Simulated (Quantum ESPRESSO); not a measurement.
# FeO₂: projected density-of-states run (part 3 of 3)

Continued. System: FeO₂ (R-3m, 3 atoms in the cell). Method: Kohn-Sham DFT of a periodic cell, PBEsol, DFT+U, GBRV 1.5 PBEsol, spin-polarised (Quantum ESPRESSO 7.5); cutoff 761.92 eV, 6×6×6 k-mesh, fermi-dirac of 0.05 eV, collinear spins. The structure derives from a Materials Project entry.

Geometry of the input (Å; fractional positions):
```
1.4959  0.8636  4.9211
-1.4959  0.8636  4.9211
0.0000  -1.7273  4.9211
Fe 0.5000  0.5000  0.5000
O  0.2321  0.2321  0.2321
O  0.7679  0.7679  0.7679
```

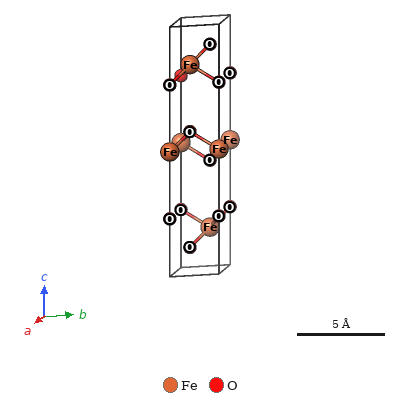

Figure 1. The structure (ball-and-stick view of the cell 3 times as large as that of the calculation, set on its symmetry axes, seen slightly off an axis). An atom can appear more than once, as a periodic image.

**Log, continued**
```
   -81.1152 -47.3295 -47.2964 -47.2837 -12.7821 -11.1966   1.2696   1.7310
     1.7673   3.2815   3.9395   4.6351   8.4352   8.7772   9.3046   9.4206
     9.5834  13.4893  15.7332  18.9284  21.5769  23.0470  24.0717  26.2418

          k =-0.2358 1.2255 0.0000 (  1821 PWs)   bands (ev):

   -81.1130 -47.3258 -47.3180 -47.2926 -12.3192 -11.2508   1.0600   1.4232
     1.9216   2.9349   3.2626   4.6368   8.7783   8.8836   9.0257   9.1014
     9.4622  15.0897  16.6825  20.0326  20.0422  21.2911  24.1046  24.6013

          k =-0.2358 0.9531 0.0478 (  1820 PWs)   bands (ev):

   -81.1108 -47.3375 -47.3220 -47.3038 -11.7394 -11.3776   0.5267   1.1829
     2.0162   2.7453   3.3069   4.0482   8.6255   8.7685   9.0853   9.1916
     9.6184  16.8691  17.6954  18.6695  19.9873  21.5728  21.7166  24.8150

          k =-0.2358 0.6808 0.0956 (  1816 PWs)   bands (ev):

   -81.1108 -47.3375 -47.3220 -47.3038 -11.7620 -11.3540   0.5434   1.2536
     2.0283   2.6984   3.2323   4.0113   8.6062   8.7728   9.1558   9.2235
     9.6066  16.4367  18.2575  18.8759  19.7425  20.6913  22.6335  24.4767

          k = 0.9434 0.5447-0.2390 (  1820 PWs)   bands (ev):

   -81.1123 -47.3298 -47.3242 -47.2915 -12.1305 -11.2919   0.6593   1.2784
     2.0979   3.1549   3.2460   4.4658   8.3782   8.9602   9.0839   9.2723
     9.6107  15.2708  16.7771  19.5164  20.4270  20.6405  24.3573  24.7015

          k = 0.9434 0.2723-0.1912 (  1823 PWs)   bands (ev):

   -81.1108 -47.3375 -47.3220 -47.3038 -11.7406 -11.3748   0.4710   1.1683
     2.0241   2.7092   3.4024   4.0982   8.6259   8.7642   9.0901   9.1915
     9.6287  16.6223  17.6522  18.8399  19.6665  21.0372  22.8511  24.7692

          k = 0.9434-0.0000-0.1434 (  1822 PWs)   bands (ev):

   -81.1101 -47.3257 -47.3257 -47.3208 -11.4783 -11.4782   0.9923   1.0917
     1.1888   2.9961   3.4546   3.4749   8.7041   8.8485   8.8823   9.4294
     9.4571  18.3066  18.5771  18.6985  19.4568  20.4636  21.0427  24.5726

          k = 0.7075 0.4085-0.1434 (  1833 PWs)   bands (ev):

   -81.1108 -47.3461 -47.3219 -47.2954 -11.6415 -11.4707   0.0739   1.3188
     2.3665   2.8532   3.4386   3.9527   8.3544   8.7775   9.0892   9.3360
     9.8530  16.1985  17.1641  18.5580  19.7428  21.2379  23.9252  24.5430

          k =-0.0000 0.0000 0.2868 (  1831 PWs)   bands (ev):

   -81.1167 -47.3320 -47.2798 -47.2798 -13.0444 -11.1960   1.6182   1.6463
     1.6463   4.0728   4.3072   4.3072   8.4049   8.4049   9.3374   9.8123
     9.8123  12.9054  14.5987  18.2924  23.5066  23.5066  25.1729  27.2770

          k =-0.0000 1.3616 0.0478 (  1818 PWs)   bands (ev):

   -81.1152 -47.3295 -47.2964 -47.2837 -12.7648 -11.2220   1.2453   1.7806
     1.8279   3.3906   3.9133   4.4231   8.4389   8.7791   9.2781   9.3530
     9.5987  14.1562  15.1973  18.9674  21.5271  23.8520  24.1364  24.8857

          k =-0.0000 1.0893 0.0956 (  1822 PWs)   bands (ev):

   -81.1122 -47.3298 -47.3242 -47.2915 -12.1258 -11.2984   0.6565   1.3343
     2.1060   3.1166   3.2351   4.4425   8.3732   8.9638   9.0360   9.2465
     9.6070  15.7716  16.4548  19.2971  20.5218  21.6324  22.8055  24.7135

          k = 1.1792 0.6808-0.1912 (  1826 PWs)   bands (ev):

   -81.1152 -47.3295 -47.2964 -47.2837 -12.7595 -11.2294   1.2476   1.7773
     1.8487   3.3888   3.9201   4.3898   8.4372   8.7773   9.2845   9.3739
     9.5954  14.3107  15.0075  18.9867  21.6158  23.5326  24.1599  24.8254

          k = 1.1792 0.4085-0.1434 (  1812 PWs)   bands (ev):

   -81.1130 -47.3258 -47.3180 -47.2926 -12.3069 -11.2659   1.0152   1.4132
     1.9223   3.0718   3.2512   4.5882   8.7743   8.8746   9.0419   9.0540
     9.4700  15.5051  16.1619  20.0871  20.1804  21.6804  23.2176  24.6159

          k = 0.0000 0.0000-0.4301 (  1834 PWs)   bands (ev):

   -81.1167 -47.3320 -47.2798 -47.2798 -13.0283 -11.2214   1.6497   1.6497
     1.8023   3.8203   4.3003   4.3003   8.4040   8.4040   9.3271   9.8161
     9.8161  13.7502  13.9144  18.1628  23.5861  23.5861  25.0091  27.3099

     the Fermi energy is     5.4808 ev

!    total energy              =    -314.29915090 Ry
     estimated scf accuracy    <          5.9E-10 Ry
     smearing contrib. (-TS)   =      -0.00189309 Ry
     internal energy E=F+TS    =    -314.29725781 Ry

     The total energy is F=E-TS. E is the sum of the following terms:
     one-electron contribution =    -260.81877908 Ry
     hartree contribution      =     139.12991101 Ry
     xc contribution           =     -43.08724643 Ry
     ewald contribution        =    -149.70858116 Ry
     Hubbard energy            =       0.18743785 Ry

     total magnetization       =     4.00 Bohr mag/cell
     absolute magnetization    =     4.55 Bohr mag/cell

     convergence has been achieved in  13 iterations

     Forces acting on atoms (cartesian axes, Ry/au):

     atom    1 type  1   force =     0.00000000    0.00000000    0.00000000
     atom    2 type  2   force =    -0.00000000   -0.00000000    0.00475027
     atom    3 type  2   force =    -0.00000000   -0.00000000   -0.00475027

     Total force =     0.006718     Total SCF correction =     0.000030

     Computing stress (Cartesian axis) and pressure

          total   stress  (Ry/bohr**3)                   (kbar)     P=       11.92
   0.00012652  -0.00000000   0.00000000           18.61       -0.00        0.00
  -0.00000000   0.00012652   0.00000000           -0.00       18.61        0.00
  -0.00000000   0.00000000  -0.00000994           -0.00        0.00       -1.46

=------------------------------------------------------------------------------=
   JOB DONE.
=------------------------------------------------------------------------------=
```

**File pp_potential.out**
```
This program is part of the open-source Quantum ESPRESSO suite
     for quantum simulation of materials; please cite
         "P. Giannozzi et al., J. Phys.:Condens. Matter 21 395502 (2009);
         "P. Giannozzi et al., J. Phys.:Condens. Matter 29 465901 (2017);
         "P. Giannozzi et al., J. Chem. Phys. 152 154105 (2020);
          URL
     in publications or presentations arising from this work. More details at

     ./tmp/pwscf.save/

     IMPORTANT: XC functional enforced from input :
     Exchange-correlation= PBESOL
                           (   1   4  10   8   0   0   0)
     Any further DFT definition will be discarded
     Please, verify this is what you really want

     G-vector sticks info
     --------------------
     sticks:   dense  smooth     PW     G-vecs:    dense   smooth      PW
     Sum        1905     961    311                41175    14655    2743

     Using Slab Decomposition

     Check: negative core charge=   -0.000020

     Calling punch_plot, plot_num =  11
     Writing data to file  potential.dat
     Reading data from file  potential.dat

     Writing data to be plotted to file potential.cube
     Plot Type: 3D                     Output format: Gaussian cube

=------------------------------------------------------------------------------=
   JOB DONE.
=------------------------------------------------------------------------------=
```

**File pp_spin.out**
```
This program is part of the open-source Quantum ESPRESSO suite
     for quantum simulation of materials; please cite
         "P. Giannozzi et al., J. Phys.:Condens. Matter 21 395502 (2009);
         "P. Giannozzi et al., J. Phys.:Condens. Matter 29 465901 (2017);
         "P. Giannozzi et al., J. Chem. Phys. 152 154105 (2020);
          URL
     in publications or presentations arising from this work. More details at

     ./tmp/pwscf.save/

     IMPORTANT: XC functional enforced from input :
     Exchange-correlation= PBESOL
                           (   1   4  10   8   0   0   0)
     Any further DFT definition will be discarded
     Please, verify this is what you really want

     G-vector sticks info
     --------------------
     sticks:   dense  smooth     PW     G-vecs:    dense   smooth      PW
     Sum        1905     961    311                41175    14655    2743

     Using Slab Decomposition

     Check: negative core charge=   -0.000020

     Calling punch_plot, plot_num =   6
     Writing data to file  spin.dat
     Reading data from file  spin.dat

     Writing data to be plotted to file spin.cube
     Plot Type: 3D                     Output format: Gaussian cube

=------------------------------------------------------------------------------=
   JOB DONE.
=------------------------------------------------------------------------------=
```

**File projwfc.out**
```
This program is part of the open-source Quantum ESPRESSO suite
     for quantum simulation of materials; please cite
         "P. Giannozzi et al., J. Phys.:Condens. Matter 21 395502 (2009);
         "P. Giannozzi et al., J. Phys.:Condens. Matter 29 465901 (2017);
         "P. Giannozzi et al., J. Chem. Phys. 152 154105 (2020);
          URL
     in publications or presentations arising from this work. More details at

     ./tmp/pwscf.save/

     IMPORTANT: XC functional enforced from input :
     Exchange-correlation= PBESOL
                           (   1   4  10   8   0   0   0)
     Any further DFT definition will be discarded
     Please, verify this is what you really want

     G-vector sticks info
     --------------------
     sticks:   dense  smooth     PW     G-vecs:    dense   smooth      PW
     Sum        1905     961    319                41175    14655    2815

     Using Slab Decomposition

     Check: negative core charge=   -0.000020

     Optimized tetrahedron method (read from file)
     [opt_tetra]  Optimized tetrahedron method is used.

     Calling projwave ....
     Subspace diagonalization in iterative solution of the eigenvalue problem:
     a serial algorithm will be used

  Problem Sizes
  natomwfc =           21
  nbnd     =           24
  nkstot   =          170
  npwx     =         1834
  nkb      =           44

     Atomic states used for projection
     (read from pseudopotential files):

     state #   1: atom   1 (Fe ), wfc  1 (l=0 m= 1)
     state #   2: atom   1 (Fe ), wfc  2 (l=1 m= 1)
     state #   3: atom   1 (Fe ), wfc  2 (l=1 m= 2)
     state #   4: atom   1 (Fe ), wfc  2 (l=1 m= 3)
     state #   5: atom   1 (Fe ), wfc  3 (l=2 m= 1)
     state #   6: atom   1 (Fe ), wfc  3 (l=2 m= 2)
     state #   7: atom   1 (Fe ), wfc  3 (l=2 m= 3)
     state #   8: atom   1 (Fe ), wfc  3 (l=2 m= 4)
     state #   9: atom   1 (Fe ), wfc  3 (l=2 m= 5)
     state #  10: atom   1 (Fe ), wfc  4 (l=0 m= 1)
     state #  11: atom   1 (Fe ), wfc  5 (l=1 m= 1)
     state #  12: atom   1 (Fe ), wfc  5 (l=1 m= 2)
     state #  13: atom   1 (Fe ), wfc  5 (l=1 m= 3)
     state #  14: atom   2 (O  ), wfc  1 (l=0 m= 1)
     state #  15: atom   2 (O  ), wfc  2 (l=1 m= 1)
     state #  16: atom   2 (O  ), wfc  2 (l=1 m= 2)
     state #  17: atom   2 (O  ), wfc  2 (l=1 m= 3)
     state #  18: atom   3 (O  ), wfc  1 (l=0 m= 1)
     state #  19: atom   3 (O  ), wfc  2 (l=1 m= 1)
     state #  20: atom   3 (O  ), wfc  2 (l=1 m= 2)
     state #  21: atom   3 (O  ), wfc  2 (l=1 m= 3)

[... projections at each k point ...]
Lowdin Charges:

     Atom #   1: total charge =  15.1796, s =  2.4561, p =  7.1426, d =  5.5809,
                 spin up      =   9.7415, s =  1.2489,
                 spin up      =   9.7415, p =  3.5989, pz=  1.1929, px=  1.2030, py=  1.2030,
                 spin up      =   9.7415, d =  4.8937, dz2=  0.9975, dxz=  0.9704, dyz=  0.9704, dx2-y2=  0.9776, dxy=  0.9776,
                 spin down    =   5.4381, s =  1.2072,
                 spin down    =   5.4381, p =  3.5437, pz=  1.1681, px=  1.1878, py=  1.1878,
                 spin down    =   5.4381, d =  0.6872, dz2=  0.0534, dxz=  0.1661, dyz=  0.1661, dx2-y2=  0.1508, dxy=  0.1508,
                 polarization =   4.3034, s =  0.0418, p =  0.0552, d =  4.2064,
     Atom #   2: total charge =   6.3776, s =  1.6983, p =  4.6793, d =  0.0000,
                 spin up      =   3.1131, s =  0.8573,
                 spin up      =   3.1131, p =  2.2558, pz=  0.8184, px=  0.7187, py=  0.7187,
                 spin up      =   3.1131, d =  0.0000, dz2=  0.0000, dxz=  0.0000, dyz=  0.0000, dx2-y2=  0.0000, dxy=  0.0000,
                 spin down    =   3.2645, s =  0.8410,
                 spin down    =   3.2645, p =  2.4235, pz=  0.8458, px=  0.7889, py=  0.7889,
                 spin down    =   3.2645, d =  0.0000, dz2=  0.0000, dxz=  0.0000, dyz=  0.0000, dx2-y2=  0.0000, dxy=  0.0000,
                 polarization =  -0.1514, s =  0.0162, p = -0.1677, d =  0.0000,
     Atom #   3: total charge =   6.3776, s =  1.6983, p =  4.6793, d =  0.0000,
                 spin up      =   3.1131, s =  0.8573,
                 spin up      =   3.1131, p =  2.2558, pz=  0.8184, px=  0.7187, py=  0.7187,
                 spin up      =   3.1131, d =  0.0000, dz2=  0.0000, dxz=  0.0000, dyz=  0.0000, dx2-y2=  0.0000, dxy=  0.0000,
                 spin down    =   3.2645, s =  0.8410,
                 spin down    =   3.2645, p =  2.4235, pz=  0.8458, px=  0.7889, py=  0.7889,
                 spin down    =   3.2645, d =  0.0000, dz2=  0.0000, dxz=  0.0000, dyz=  0.0000, dx2-y2=  0.0000, dxy=  0.0000,
                 polarization =  -0.1514, s =  0.0162, p = -0.1677, d =  0.0000,
     Spilling Parameter:   0.0023

=------------------------------------------------------------------------------=
   JOB DONE.
=------------------------------------------------------------------------------=
```

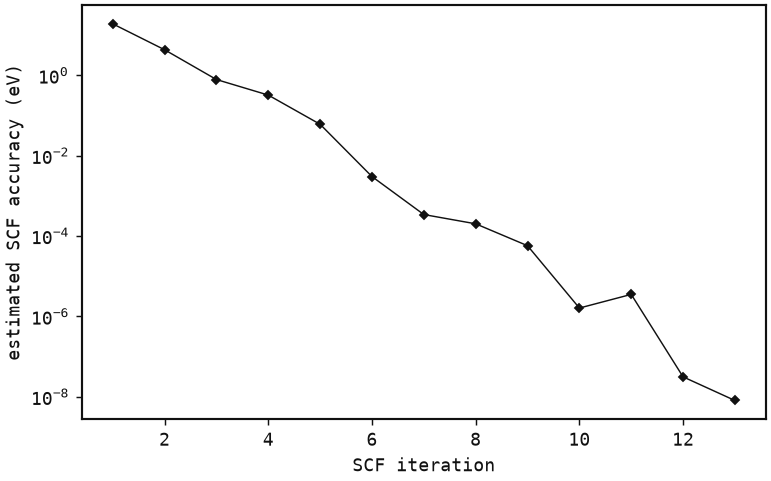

Figure 2. Convergence of the self-consistent field: estimated SCF accuracy against the iteration. The field takes 13 iterations in all.

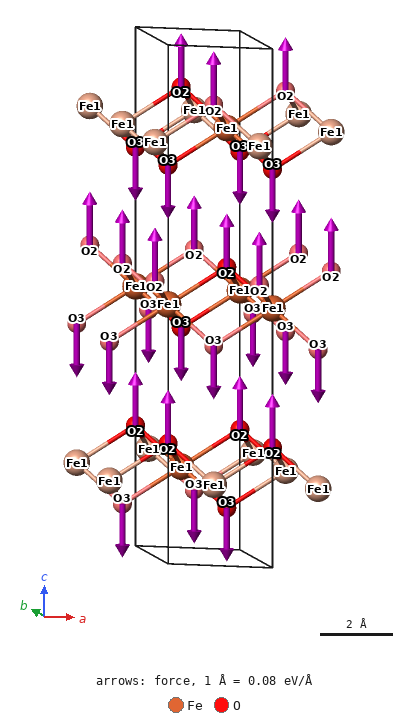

Figure 3. Forces on the atoms as pink arrows (ball-and-stick view of the cell 3 times as large as that of the calculation, set on its symmetry axes, seen slightly off an axis; neighbours outside the cell are drawn fainter; atoms are numbered from 1 in the order of the input). The largest act on O2, O3 (0.12 eV/Å). The geometry is not a stationary point of this energy.

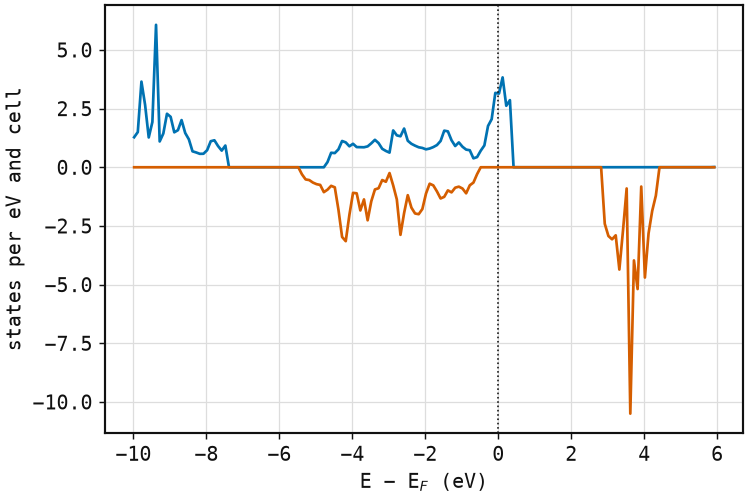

Figure 4. Density of states from the levels on the mesh of the run, whose fine structure reflects that mesh, with energies from the Fermi level of the run (spin down drawn downwards). At the top of the window the curve may fall because the computed bands end.

**Results in brief**

- outcome: converged
- space group (tolerance 0.01 Å): R-3m (166)
- electrons treated: 28
- free energy: −4276.2578 eV
- Fermi energy: 5.481 eV
- gap on the k-point mesh: none (metallic)
- net moment of the cell: 4.00 μB
- integrated absolute moment: 4.55 μB
- pressure: 1.19 GPa
- largest force (length of the vector): 0.122 eV/Å
- wall time: 2.2 min (CPU time 4.2 min)
- peak memory: 0.44 GiB

**Notes**

Points of doubt noted for this run: coarse mesh.

Hardware used: 2 MPI ranks of Intel Xeon Platinum 8488C (Sapphire Rapids). The host was shared with other jobs.
